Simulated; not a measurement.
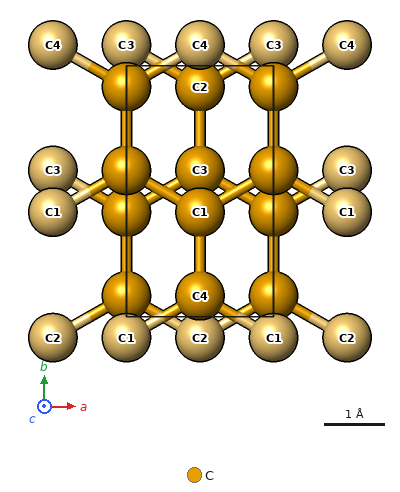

Figure 1. The input geometry of the first run (ball-and-stick view of the cell 2 times as large as that of the calculation, set on its symmetry axes, along the c axis; neighbours outside the cell are drawn fainter; atoms are numbered from 1 in the order of the input). Near neighbours in the crystal (not all of them lie inside the picture): C has 3 C at 1.40 to 1.42 Å.

**What a change does: single-point calculation on C**

System: C (4 atoms in the cell).
Method of the first run: DFT PBE+D3(BJ), scalar-relativistic, plane waves, PAW, no spin polarisation.

The structure derives from a Materials Project entry. Text and figures count atoms from 1; the logs count them from 0 in places.

### The input, the first run
```yaml
crystal:
  lattice:
    - [1.2327689981, -2.1021339249, 0.0]
    - [1.2327689981, 2.1021339249, 0.0]
    - [0.0, 0.0, 6.7989836842]
  atoms:
    - { symbol: C, position: [0.0833101797, 0.9166898203, 0.75] }
    - { symbol: C, position: [0.5833101797, 0.4166898203, 0.25] }
    - { symbol: C, position: [0.9166898203, 0.0833101797, 0.25] }
    - { symbol: C, position: [0.4166898203, 0.5833101797, 0.75] }
basis:
  ecutwfc: 420
kpoints:
  mp_grid: { grid: [22, 22, 8] }
hamiltonian:
  xc: pbe
  dispersion: d3bj
scf:
  occupations: { method: gaussian, width: 0.15 }
output:
  forces: true
  stress: true
  eigenvalues: true
```

Command:
```bash
dft run input.yaml --threads 1 --pin off --max-ram 2560MiB --backend cpu --events-out ev --progress --plain --runs-dir out
```

Hardware: 1 thread of AMD EPYC (Zen 5), 32 GiB of memory available, shared host.

### Output, shortened to warnings, some set-up lines, iterations and results (the first run)
```
Basis set: ecut = 420 eV, 661 PW (Γ), exchange–correlation on 36×36×96 points (8 copies of the dense FFT grid, shifted against one another)
Symmetry: 16 space group operations
k-points: 665 of 3872
Initial density: superposition of atomic densities (neutral atoms: chi_scale 0, normalization atom), corrected by the library's trained network
[...]
SCF iter   1: F=—  HF=-1004.306101 eV  |F-HF|=—  |Δ(HF+E_count)|=         —  Δρ=2.34e-3  dr2=1.78e-3  ethr=1.77e-3  ⟨swp⟩=5.4  Hψ=43627  notcnv=0
SCF iter   2: F=—  HF=-1004.306658 eV  |F-HF|=—  |Δ(HF+E_count)|=   5.57e-4  Δρ=1.40e-3  dr2=7.78e-4  ethr=1.11e-5  ⟨swp⟩=2.2  Hψ=17043  notcnv=0
SCF iter   3: F=—  HF=-1004.306698 eV  |F-HF|=—  |Δ(HF+E_count)|=   3.98e-5  Δρ=2.48e-4  dr2=8.64e-6  ethr=4.87e-6  ⟨swp⟩=2.1  Hψ=13128  notcnv=0
SCF iter   4: F=—  HF=-1004.306728 eV  |F-HF|=—  |Δ(HF+E_count)|=   3.00e-5  Δρ=1.90e-5  dr2=1.54e-7  ethr=5.40e-8  ⟨swp⟩=2.4  Hψ=12693  notcnv=0
SCF iter   5: F=-1004.306728 eV  HF=-1004.306728 eV  |F-HF|=7.60e-10  |Δ(HF+E_count)|=   7.76e-8  Δρ=4.82e-6  dr2=2.81e-9  ethr=9.61e-10  ⟨swp⟩=2.4  Hψ=13139  notcnv=0
SCF iter   6: F=-1004.306728 eV  HF=-1004.306728 eV  |F-HF|=1.18e-11  |Δ(HF+E_count)|=   1.02e-9  Δρ=5.09e-7  dr2=6.01e-11  ethr=1.76e-11  ⟨swp⟩=1.9  Hψ=26402  notcnv=0
SCF 1 converged in 6 iterations: F = -1004.306728 eV  dr2 = 6.01e-11
SCF converged after 6 iterations
Free energy (F): -1004.306728 eV
Harris-Foulkes:  -1004.306728 eV  (|F-HF|=1.18e-11)
Internal energy: -1004.306349 eV  (E = F + TS)
E sigma→0 (E₀):  -1004.306538 eV
Entropy (-TS):   -0.000379 eV (-0.095 meV/atom)
Fermi energy:    7.002222 eV
--- Per-component energies (eV) ---
  E_band       = -35.265043
  E_kinetic    = 366.492575
  E_local      = -631.701890  (includes V_loc(G=0)·N_el)
  E_nonlocal   = 109.909164
  E_hartree    = 193.167873
  E_xc         = -192.788115
  E_vxc        = -238.750734  (∫ρ·V_xc dr)
  E_paw        = -397.651213  (= ΣΔE_a)
  E_vpaw       = -27.549852  (= ΣTr[D̂ρ^β])
  E_aug_tail   = 0.000032  (compensation charges beyond the density's cutoff)
  E_ewald      = -451.118940
  E_disp       = -0.615834  (pairwise vdW)
  E_smearing   = -0.000379  (= −TS)
  E_closure    = 0.000000  (closes the sum)
  Σ components = -1004.306728   (vs F -1004.306728, Δ=0.00e0)
--- Forces (eV/Å), atoms counted from 1 ---
  atom   1  C     -0.00000000     0.19993830     0.00000000
  atom   2  C      0.00000000     0.19993830     0.00000000
  atom   3  C      0.00000000    -0.19993830    -0.00000000
  atom   4  C      0.00000000    -0.19993830    -0.00000000
  max |Σ_I F_I| component: 5.55e-17 eV/Å
--- Stress (GPa, compression-positive) ---
        3.178855      -0.000000       0.000000
       -0.000000      17.390247       0.000000
        0.000000       0.000000      -0.068240
  P = ⅓ Tr σ = 6.8336 GPa (68.336 kbar)
```

The input of the second run differs as follows (lines with − go, lines with + come):
```diff
+  xc_grid: 3
-  xc: pbe
+  xc: lda
+  convergence: { dr2_threshold: 1.0e-06 }
```

Predict how the results change.

The total energies belong to different methods, so their difference says nothing on which is more stable or more accurate. The pressure goes from 6.83 to −1.52 GPa. The functional changes from PBE to LDA. The number of SCF iterations is the same.

### Output, shortened to warnings, some set-up lines, iterations and results (the second run)
```
Warning: the engine holds no damping parameters fitted to this dispersion correction and functional, so the run takes those fitted to pbe (hamiltonian.dispersion, under Limitations)
Warning: scf.convergence.dr2_threshold = 1e-6 eV is looser than this run's default, which is 1e-7 eV or tighter. The error in the forces grows as the threshold's square root, so leave the key out unless less accurate forces are enough
Warning: output.stress: scf.convergence.dr2_threshold = 1e-6 eV is looser than the 4e-10 eV advised for a printed stress (1e-10 eV for each atom of the cell: 4). What an SCF threshold leaves in a stress goes as its square root, and in the free energy as the threshold itself, and one threshold admits the most on a small cell: of the crystals measured, under no hybrid functional and no lock of the …
Basis set: ecut = 420 eV, 661 PW (Γ), exchange–correlation on 54×54×144 points (27 copies of the dense FFT grid, shifted against one another)
Symmetry: 16 space group operations
k-points: 665 of 3872
Initial density: superposition of atomic densities (neutral atoms: chi_scale 0, normalization atom), corrected by the library's trained network
[...]
SCF iter   1: F=—  HF=-972.532459 eV  |F-HF|=—  |Δ(HF+E_count)|=         —  Δρ=5.89e-3  dr2=3.96e-3  ethr=1.77e-3  ⟨swp⟩=5.1  Hψ=43116  notcnv=0
SCF iter   2: F=—  HF=-972.532068 eV  |F-HF|=—  |Δ(HF+E_count)|=   3.92e-4  Δρ=3.29e-3  dr2=1.44e-3  ethr=2.48e-5  ⟨swp⟩=1.3  Hψ=13942  notcnv=0
SCF iter   3: F=—  HF=-972.531810 eV  |F-HF|=—  |Δ(HF+E_count)|=   2.58e-4  Δρ=1.78e-4  dr2=5.23e-6  ethr=8.99e-6  ⟨swp⟩=1.0  Hψ=7984  notcnv=0
SCF iter   4: F=—  HF=-972.531812 eV  |F-HF|=—  |Δ(HF+E_count)|=   2.18e-6  Δρ=4.23e-5  dr2=3.11e-7  ethr=3.27e-8  ⟨swp⟩=2.3  Hψ=13541  notcnv=0
SCF iter   5: F=-972.531813 eV  HF=-972.531813 eV  |F-HF|=1.69e-9  |Δ(HF+E_count)|=   3.32e-7  Δρ=3.38e-6  dr2=2.94e-9  ethr=1.94e-9  ⟨swp⟩=2.2  Hψ=12792  notcnv=0
SCF iter   6: F=-972.531813 eV  HF=-972.531813 eV  |F-HF|=5.34e-12  |Δ(HF+E_count)|=   1.14e-9  Δρ=5.69e-7  dr2=3.47e-11  ethr=1.84e-11  ⟨swp⟩=1.1  Hψ=24074  notcnv=0
SCF 1 converged in 6 iterations: F = -972.531813 eV  dr2 = 3.47e-11
SCF converged after 6 iterations
Free energy (F): -972.531813 eV
Harris-Foulkes:  -972.531813 eV  (|F-HF|=5.34e-12)
Internal energy: -972.531413 eV  (E = F + TS)
E sigma→0 (E₀):  -972.531613 eV
Entropy (-TS):   -0.000399 eV (-0.100 meV/atom)
Fermi energy:    6.707589 eV
--- Per-component energies (eV) ---
  E_band       = -38.526211
  E_kinetic    = 365.891409
  E_local      = -634.810245  (includes V_loc(G=0)·N_el)
  E_nonlocal   = 114.241398
  E_hartree    = 192.066491
  E_xc         = -190.606886
  E_vxc        = -236.998434  (∫ρ·V_xc dr)
  E_paw        = -367.830175  (= ΣΔE_a)
  E_vpaw       = -30.983298  (= ΣTr[D̂ρ^β])
  E_aug_tail   = 0.000039  (compensation charges beyond the density's cutoff)
  E_ewald      = -451.118940
  E_disp       = -0.615834  (pairwise vdW)
  E_core_change = 0.251330  (= ΣΔE_core)
  E_smearing   = -0.000399  (= −TS)
  E_closure    = 0.000000  (closes the sum)
  Σ components = -972.531813   (vs F -972.531813, Δ=0.00e0)
--- Forces (eV/Å), atoms counted from 1 ---
  atom   1  C     -0.00000000     0.19675521     0.00000000
  atom   2  C     -0.00000000     0.19675521     0.00000000
  atom   3  C      0.00000000    -0.19675521    -0.00000000
  atom   4  C     -0.00000000    -0.19675521    -0.00000000
  max |Σ_I F_I| component: 1.67e-16 eV/Å
--- Stress (GPa, compression-positive) ---
       -7.466490      -0.000000       0.000000
       -0.000000       6.562927       0.000000
        0.000000       0.000000      -3.643958
  P = ⅓ Tr σ = -1.5158 GPa (-15.158 kbar)
```

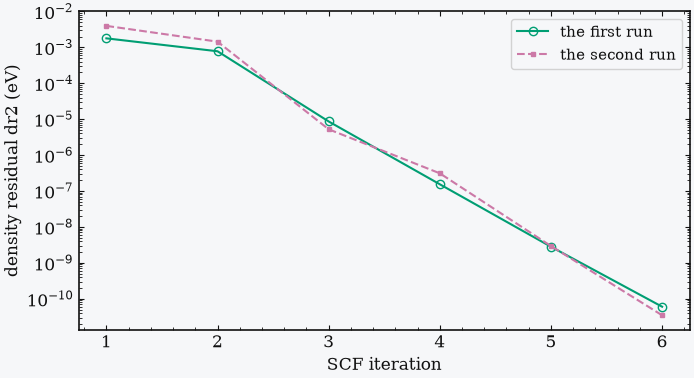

Figure 2. Convergence of the two runs: density residual dr2 against the SCF iteration. The first run takes 6 iterations in all, and the second run takes 6.

### The two runs side by side

| quantity | the first run | the second run |
| --- | --- | --- |
| outcome | converged | converged |
| free energy per atom (eV) | −251.0767 | −243.1330 |
| gap on the mesh (eV) | 0.00 | 0.00 |
| pressure (GPa) | 6.83 | −1.52 |
| largest force (eV/Å) | 0.200 | 0.197 |
| SCF iterations | 6 | 6 |
| irreducible k-points | 665 | 665 |
| plane waves at Γ | 661 | 661 |
| wall time (shared host) | 7.9 s | 7.1 s |

For the second run: Warnings: the SCF threshold is loose for the printed forces; the SCF threshold is looser than advised for the printed stress; the dispersion correction has no parameters fitted for this combination and takes those fitted for PBE.
